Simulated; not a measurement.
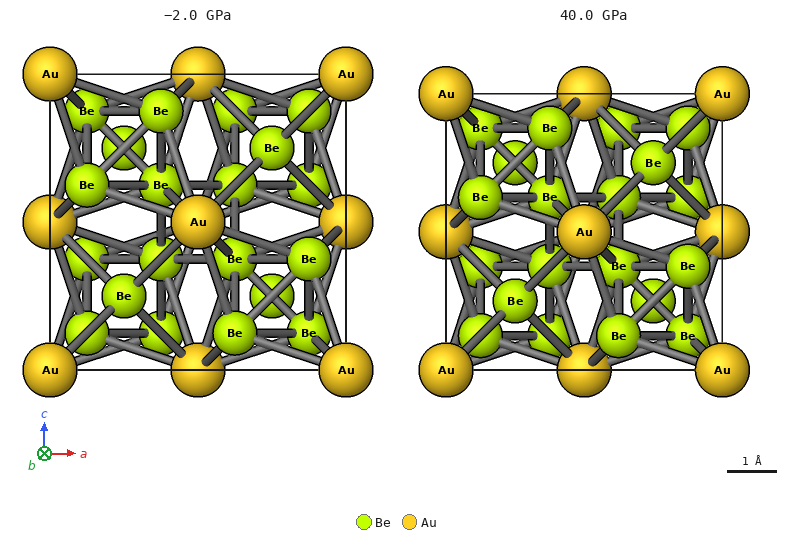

A crystal of Be5Au (set up in F-43m), relaxed (cell and atoms) at several target pressures. The picture shows the first and the last member. A ball-and-stick model of the conventional cell (4 times the calculation's cell), seen along the b axis. Lengths and directions refer to the drawn axes.

Computed with an electronic-structure code: DFT r2SCAN, scalar-relativistic, plane waves, PAW. Set-up: plane-wave cutoff 500 eV; k-point mesh 10 × 10 × 10 at −2.0 to 20.0, 12 × 12 × 12 at 40.0 GPa; occupations gaussian; smearing width 0.1 eV; no spin polarisation; cell and atoms relaxed; force threshold 0.008 eV/Å.

```
pressure (GPa)  volume (Å³/atom)  a (Å)
          −2.0             9.586  6.127
           0.0             9.446  6.098
           2.0                 ?      ?
           5.0             9.141  6.031
          10.0             8.883  5.974
          20.0             8.450  5.875
          40.0             7.805  5.722
```

Question: Fill in the missing row.

Answer: Murnaghan's form V = V₀(1 + B′P/B₀)^(−1/B′), with V₀ = 9.446 Å³ from the row at zero pressure, fits the other rows with B₀ = 145 GPa and B′ = 3.69 (largest miss 0.005 Å³). At 2.0 GPa it gives 9.446 × (1 + 3.69 × 2.0/145)^(−1/3.69) = 9.320 Å³ per atom. The calculation gives 9.320 Å³/atom (a = 6.070 Å). The estimate is right to the digits shown. From the first member to the last: Au–Be 2.653 → 2.478 Å, Au–Be 2.541 → 2.373 Å, Be–Be 2.162 → 2.013 Å.

The whole series:

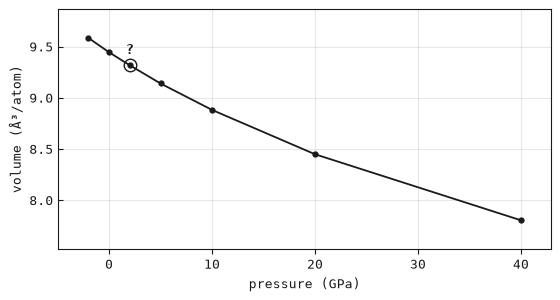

Whether another phase lies lower wasn't checked.

Time and hardware: 7 of the runs behind this (inputs of 6 atoms) needed 28 to 65 s of wall time each (median 46 s), on one thread of Arm Neoverse V1. Among them: r2SCAN cell relaxation, 63 s. Launch command: `dft run input.yaml --threads 1 --pin off --max-ram 2560MiB --backend cpu --events-out ev --progress --plain --runs-dir out`. The hosts were shared with other jobs. The program was a development build.
